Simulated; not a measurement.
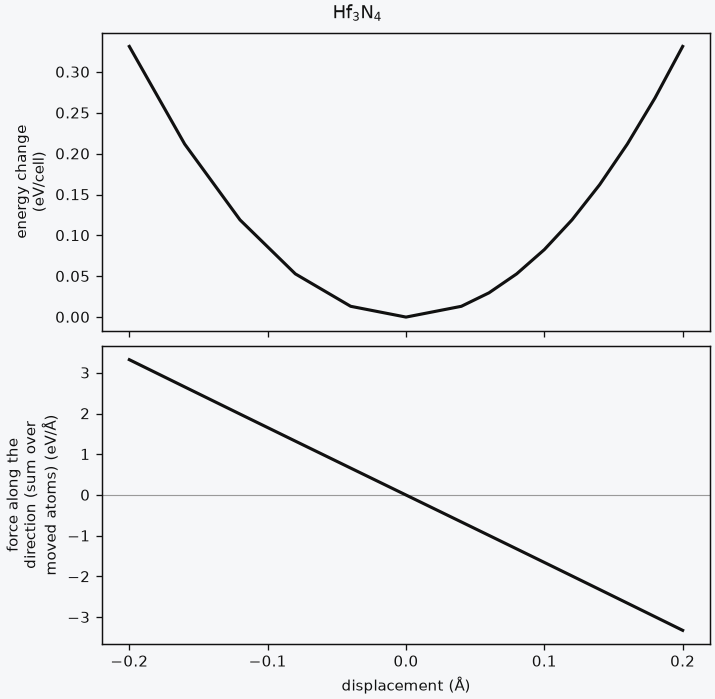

The plot gives the computed energy change and force along the direction (sum over moved atoms) against displacement for Hf₃N₄, space group R-3m (No. 166).

Structure:
```yaml
crystal:
  lattice:
    - [1.70459, 0.98415, 8.41159]
    - [-1.70459, 0.98415, 8.41159]
    - [0.00000, -1.96830, 8.41159]
  atoms:
    - { symbol: Hf, position: [0.22199, 0.22199, 0.22199] }
    - { symbol: Hf, position: [0.77801, 0.77801, 0.77801] }
    - { symbol: Hf, position: [0.00000, 0.00000, 0.00000] }
    - { symbol: N, position: [0.62189, 0.62189, 0.62189] }
    - { symbol: N, position: [0.86774, 0.86774, 0.86774] }
    - { symbol: N, position: [0.13226, 0.13226, 0.13226] }
    - { symbol: N, position: [0.37811, 0.37811, 0.37811] }
```

Method: one atom of a crystal moved along a line, all else fixed, by plane-wave density functional theory with PAW datasets, free energies less that of the undisturbed cell; scalar-relativistic. Level: PBEsol, no spin polarisation.

```tsv
setting	value
wave cutoff	420 eV
k mesh	12×12×12
occupations	Gaussian
smearing width	0.05 eV
k shift	(0, 0, 0) (mesh steps)
start	as given
moved atom	3
direction	(0, 0, 1) (Cartesian unit vector)
```

The points at displacement −0.16, −0.08, 0.04, 0.12 and 0.2 follow from computed ones by symmetry.

**Does the undistorted structure sit at the bottom of the curve?**

Yes: the energy rises on both sides of the starting structure, which is therefore a minimum along this path.

**How does the force along the direction (sum over moved atoms) vary with displacement?**

It falls from 3.32 eV/Å at displacement −0.20 Å to −3.32 eV/Å at 0.20 Å, and changes sign near 0.00 Å.

**What does the calculation give for the harmonic force constant k (E = k x²/2 near the start)?**

16.5 eV/Å².

Note: reference crystal is not relaxed.

Time and hardware: 10 of the runs behind this (PBEsol single point; inputs of 7 atoms) took 18 to 31 s of wall time each (median 21 s), on 2 threads of Intel Xeon 6975P-C (Granite Rapids). Launch command: `dft run input.yaml --threads 2 --pin off --max-ram 5120MiB --backend cpu --events-out ev --progress --plain --runs-dir out`. The hosts were shared with other jobs. The program was a development build.
